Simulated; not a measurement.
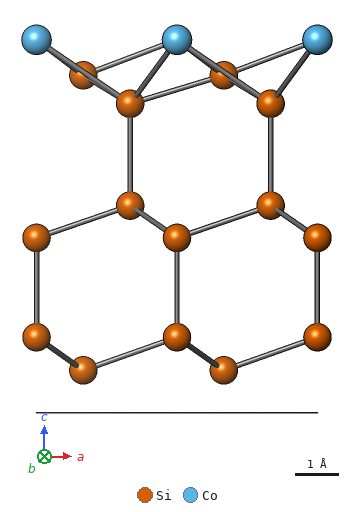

Starting structure of a slab of composition CoSi6 (cut from the Fd-3m phase). Style: ball-and-stick. Shown: the 2 × 2 repeat of the cell, outlined in the plane, without the vacuum, along the b axis.

Case: Co put at a hollow Si-Si site. The slab is the (1 1 1) face of Si with Co on it. 3 atoms are held fixed.

These are results of DFT PBEsol, scalar-relativistic, plane waves, PAW, not measurements.

The input:
```yaml
crystal:
  lattice:
    - [3.8417168264, 0.0, 0.0]
    - [-1.9208584132, 3.3270243658, 0.0]
    - [0.0, 0.0, 26.0576844708]
  atoms:
    - { symbol: Si, position: [0.3333333333, 0.6666666667, 0.3261993601] }
    - { symbol: Si, position: [0.0, 0.0, 0.3562936366] }
    - { symbol: Si, position: [0.0, 0.0, 0.4465764664] }
    - { symbol: Si, position: [0.6666666667, 0.3333333333, 0.4759187092] }
    - { symbol: Si, position: [0.6666666667, 0.3333333333, 0.5684833002] }
    - { symbol: Si, position: [0.3333333333, 0.6666666667, 0.5943515514] }
    - { symbol: Co, position: [0.0, 0.0, 0.6265877234], spin: 3.0 }
basis:
  ecutwfc: 420
kpoints:
  mp_grid: { grid: [9, 9, 1] }
hamiltonian:
  xc: pbesol
scf:
  occupations: { method: gaussian, width: 0.05 }
output:
  forces: true
  eigenvalues: true
  populations: true
  write_density: true
  write_potential: true
  elf: true
  volumetric_format: npy
magnetization:
  spin_polarized: true
relax:
  adjacent_minimum: "off"
  f_tol: 0.03
  max_steps: 70
  constraints: [{ sites: [0, 1, 2] }]
efield:
  axis: 3
  dipole_correction: true
  ramp_width: 0.04
```

Command:
```bash
dft run input.yaml --threads 1 --pin off --max-ram 2560MiB --backend cpu --events-out ev --progress --plain --runs-dir out
```

Where does the constrained relaxation end?

The energy falls by 1.541 eV per cell of the calculation in 7 geometry steps. Largest force component left free by the constraints: 2 eV/Å at the start, 0.0079 eV/Å at the end. Co7 moves most: 0.81 Å along the normal (−c). Largest moves by element: Co 0.81 Å, Si 0.46 Å. The cell doesn't change. Among the contacts that change: Si5–Co7 2.686 → 2.333 Å, Si5–Si6 2.318 → 2.501 Å, Si6–Co7 2.372 → 2.260 Å, Si4–Si5 2.412 → 2.393 Å. Bond angles that change, for instance: Si5–Co7–Si6 124.9° → 173.0°, Si5–Si6–Co7 176.2° → 141.4°, Si5–Co7–Si5 91.3° → 110.9°. The program noted that the starting moments weren't kept. Cost: 4.5 min on 1 thread of Intel(R) Xeon(R) Platinum 8375C CPU @ 2.90GHz (Ice Lake) (shared host), peak memory 0.77 GiB.

The end point in the same view:

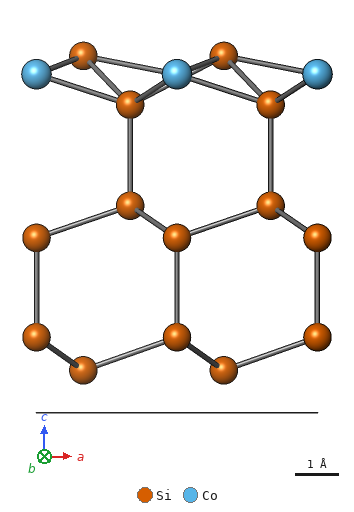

Limits of the set-up: the periodic images lie only 3.8 Å apart, so the values are limited by the cell's size.
